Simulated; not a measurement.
## Electronic structure of CuMo₁₂S₂₆ (cell with a defect) in real space

Input

```
crystal:
  lattice:
    - [-1.5925883304, -6.4363691089, -7.4383322291]
    - [-4.7777649912, 4.5974065063, -7.4383322291]
    - [6.3703533216, 1.8389626025, -7.4383322291]
  atoms:
    - { symbol: Cu, position: [0.923299155, 0.7694530011, 0.3079145396], spin: 2.0 }
    - { symbol: Mo, position: [0.8463760781, 0.5386837704, 0.6156068473] }
    - { symbol: Mo, position: [0.6925299242, 0.0771453088, 0.2309914627] }
    - { symbol: Mo, position: [0.6156068473, 0.8463760781, 0.5386837704] }
    - { symbol: Mo, position: [0.4617606934, 0.3848376165, 0.1540683857] }
    - { symbol: Mo, position: [0.2309914627, 0.6925299242, 0.0771453088] }
    - { symbol: Mo, position: [0.7694530011, 0.3079145396, 0.923299155] }
    - { symbol: Mo, position: [0.5386837704, 0.6156068473, 0.8463760781] }
    - { symbol: Mo, position: [0.3848376165, 0.1540683857, 0.4617606934] }
    - { symbol: Mo, position: [0.3079145396, 0.923299155, 0.7694530011] }
    - { symbol: Mo, position: [0.1540683857, 0.4617606934, 0.3848376165] }
    - { symbol: Mo, position: [0.0002222319, 0.0002222319, 0.0002222319] }
    - { symbol: Mo, position: [0.0771453088, 0.2309914627, 0.6925299242] }
    - { symbol: S, position: [0.5199438424, 0.3660976885, 0.904559227] }
    - { symbol: S, position: [0.4430207655, 0.1353284578, 0.2122515347] }
    - { symbol: S, position: [0.2891746116, 0.6737899962, 0.8276361501] }
    - { symbol: S, position: [0.2122515347, 0.4430207655, 0.1353284578] }
    - { symbol: S, position: [0.0584053808, 0.9814823039, 0.7507130731] }
    - { symbol: S, position: [0.8276361501, 0.2891746116, 0.6737899962] }
    - { symbol: S, position: [0.3660976885, 0.904559227, 0.5199438424] }
    - { symbol: S, position: [0.1353284578, 0.2122515347, 0.4430207655] }
    - { symbol: S, position: [0.9814823039, 0.7507130731, 0.0584053808] }
    - { symbol: S, position: [0.904559227, 0.5199438424, 0.3660976885] }
    - { symbol: S, position: [0.7507130731, 0.0584053808, 0.9814823039] }
    - { symbol: S, position: [0.5968669193, 0.5968669193, 0.5968669193] }
    - { symbol: S, position: [0.6737899962, 0.8276361501, 0.2891746116] }
    - { symbol: S, position: [0.6599867719, 0.506140618, 0.0446021565] }
    - { symbol: S, position: [0.583063695, 0.2753713873, 0.3522944642] }
    - { symbol: S, position: [0.4292175411, 0.8138329257, 0.9676790796] }
    - { symbol: S, position: [0.3522944642, 0.583063695, 0.2753713873] }
    - { symbol: S, position: [0.1984483103, 0.1215252334, 0.8907560026] }
    - { symbol: S, position: [0.9676790796, 0.4292175411, 0.8138329257] }
    - { symbol: S, position: [0.506140618, 0.0446021565, 0.6599867719] }
    - { symbol: S, position: [0.2753713873, 0.3522944642, 0.583063695] }
    - { symbol: S, position: [0.1215252334, 0.8907560026, 0.1984483103] }
    - { symbol: S, position: [0.0446021565, 0.6599867719, 0.506140618] }
    - { symbol: S, position: [0.8907560026, 0.1984483103, 0.1215252334] }
    - { symbol: S, position: [0.7369098488, 0.7369098488, 0.7369098488] }
    - { symbol: S, position: [0.8138329257, 0.9676790796, 0.4292175411] }
  host:
    lattice:
      - [1.5925883304, 0.9194813013, 7.4383322291]
      - [-1.5925883304, 0.9194813013, 7.4383322291]
      - [0.0, -1.8389626025, 7.4383322291]
    atoms:
      - { symbol: Mo, position: [0.9997777681, 0.9997777681, 0.9997777681] }
      - { symbol: S, position: [0.4031330807, 0.4031330807, 0.4031330807] }
      - { symbol: S, position: [0.2630901512, 0.2630901512, 0.2630901512] }
basis:
  ecutwfc: 420
  xc_grid: 2
kpoints:
  mp_grid: { grid: [2, 2, 2], shift: [0.5, 0.5, 0.5] }
hamiltonian:
  xc: pbe
scf:
  occupations: { method: gaussian, width: 0.01 }
output:
  forces: true
  stress: false
  eigenvalues: true
  populations: true
  charged_corrections: { defect_position: [0.92329915, 0.769453, 0.30791454] }
  write_density: true
  write_potential: true
  elf: true
  volumetric_format: npy
magnetization:
  spin_polarized: true
relax:
  adjacent_minimum: "off"
  f_tol: 0.025
  max_steps: 45
```

Command:

```sh
dft run input.yaml --threads 4 --pin off --max-ram 10240MiB --backend cpu --events-out ev --progress --plain --runs-dir out
```

The fields are those of the run's last geometry, not of the input's.

Spin-polarised.

Level of theory: DFT PBE, scalar-relativistic, plane waves, PAW.

In a PAW calculation such maps are meaningful between the atoms, not at the nuclei.

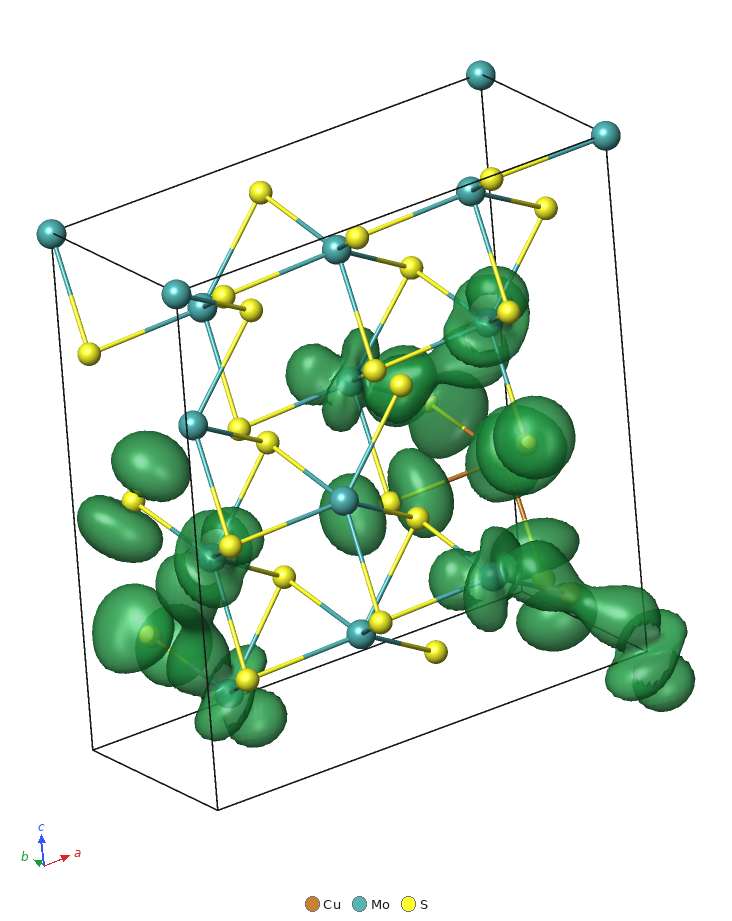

Figure 1. Isosurfaces of the magnetisation density (up minus down) at +0.03 (green) and −0.03 e/Å³ (red), seen slightly off an axis. Sticks mark near contacts.

Describe the spin distribution.

Answer. The largest spin moments sit on Cu: +0.6 μB in one cell of 39 atoms, with smaller moments on other sites: Mo (up to +0.23 μB) and S (up to +0.23 μB): with much of the spin spread outside that site. The cell of the calculation (39 atoms) carries 5.0 μB of net spin moment. Only one sign reaches the isovalue.

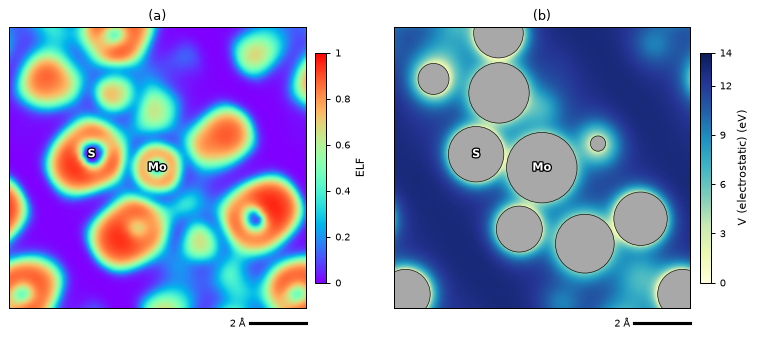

Figure 2. (a) electron localisation function; (b) electrostatic potential (local pseudopotential plus Hartree) felt by an electron on the (100) plane of the calculation cell. Grey discs cover the atomic cores in the potential map.

What do the fields say about this system?

Answer. Atoms in the plane: Mo and S.
Atoms just off the plane (Mo, 0.7 Å away and S, 0.3 Å away) can leave unmarked features too.
Mo–S (2.42 Å): the ELF peaks at about 0.85 in the valence shell of S, 0.8 Å from its nucleus, and is about 0.45 at the midpoint.
The features right at Mo lie inside the PAW spheres, where the map follows smoothed inner orbitals and isn't to be read closely.
Outside the cores the potential energy rises away from the atoms and is highest about 2.1 Å from the nearest atoms; its zero is arbitrary.

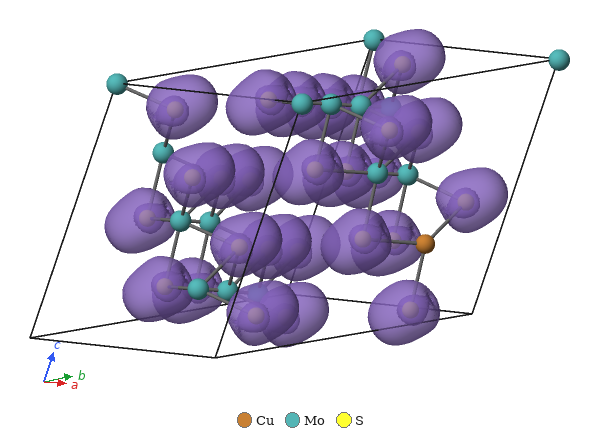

Figure 3. Isosurface of the ELF at 0.7 (purple), seen at an oblique angle. Core shells and regions of very low density are left out. Sticks mark near contacts.

Describe the localisation domains.

Answer. The surface consists of 26 regions wrapped around S (the valence shell of each), counted in one cell of 39 atoms. Any copies at cell faces, edges or corners count once. Along the contacts the grid gives the following. Mo–S (2.40 Å): the ELF peaks at about 0.85 in the valence shell of S, 0.8 Å from its nucleus, and is about 0.45 at the midpoint. Cu–S (2.42 Å): the ELF peaks at about 0.85 in the valence shell of S, 0.8 Å from its nucleus, and is about 0.45 at the midpoint.

The PBE relaxation behind this (39 atoms in its input) needed 10 min on 4 threads of AMD EPYC (Zen 3), with a peak memory of 3.5 GiB. The machine was shared, so the time is rough. The program was a development build.
